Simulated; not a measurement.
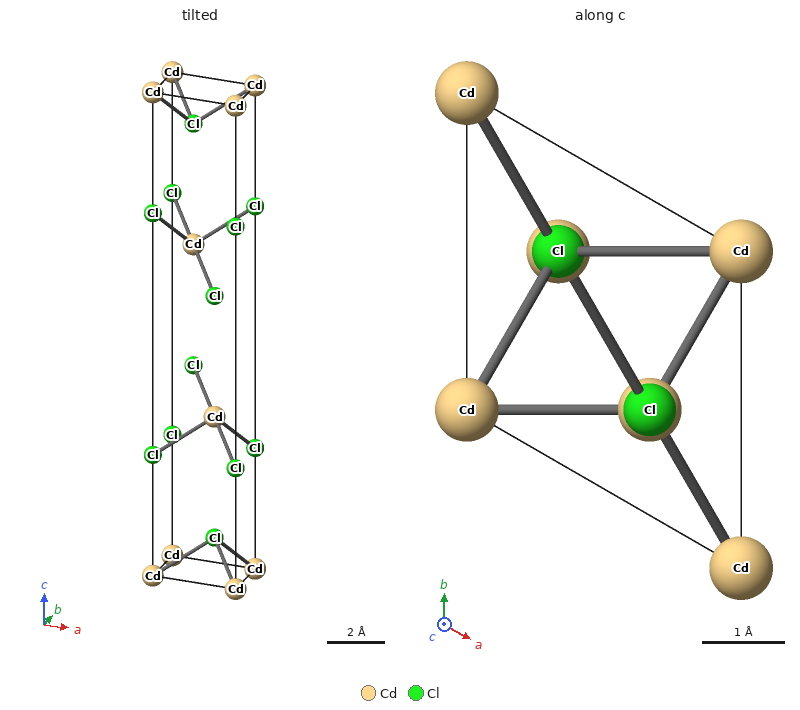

Ball-and-stick representation of a periodic structure, projected slightly off an axis and along the c axis. The edges of the conventional unit cell are marked. Cell: a = 3.88 Å, b = 3.88 Å, c = 17.58 Å, α = 90.00°, β = 90.00°, γ = 120.00°.

Provenance: a structure as deposited in the Crystallography Open Database, scaled to 102.1 % of the listed volume; not relaxed. It went into a calculation with the program.

In words:

Answer. Chemical formula CdCl2. The structure has R-3m (No. 166) symmetry and a rhombohedral (trigonal R) lattice. The arrangement is known as cadmium chloride (CdCl₂) type. In the cell are 3 Cd, 6 Cl, which makes 3 formula units. The neighbours of Cd are six Cl in an octahedral arrangement at about 2.7 Å. The Cl atoms are each bonded to three Cd in a trigonal pyramidal arrangement at about 2.7 Å. The contacts within bonding distance build CdCl2 layers parallel to (001).

Results below were computed with an electronic-structure code, DFT, PAW plane waves, PBEsol; the settings were a cutoff energy of 420 eV, k-points about 0.24 Å⁻¹ apart, Fermi-Dirac smearing of 0.058 eV, no spin polarisation.

Metal or not?

Answer. An insulator at this level, with a gap of 3.19 eV on the k-mesh.

What are the atomic charges by Bader's partition?

Answer. Cd +1.10 e; Cl -0.55 e.

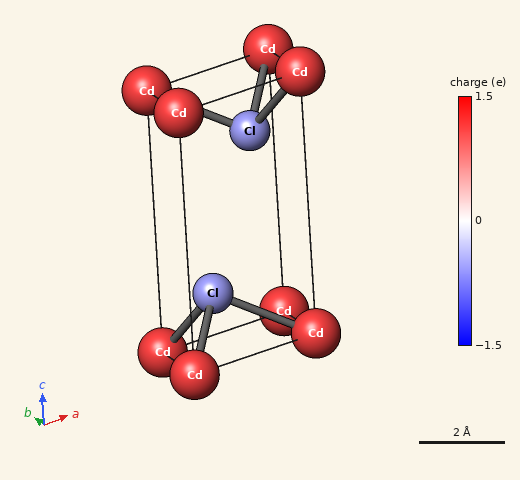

The atoms coloured by those charges. The run's cell of 3 atoms is drawn in a reduced setting, so axes and origin can differ from the first picture.

Does the calculation find this structure at rest?

Answer. No. The largest force is 0.44 eV/Å, on Cl. The pressure is -2.3 GPa, so the cell would contract.

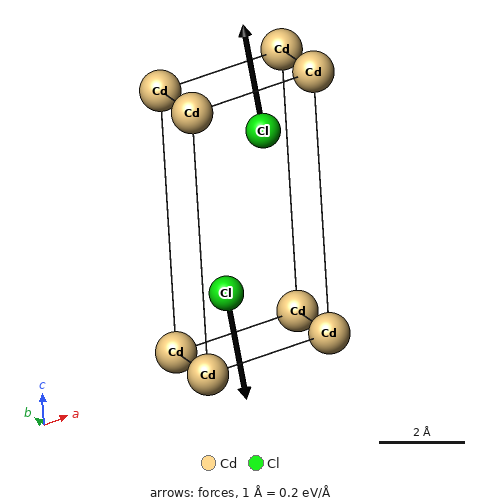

The forces as arrows. The run's cell of 3 atoms is drawn in a reduced setting, so axes and origin can differ from the first picture.

Timing: the run behind this (3 atoms in its input) needed 18 s (wall time) on one thread (processor not recorded). The program was a development build.
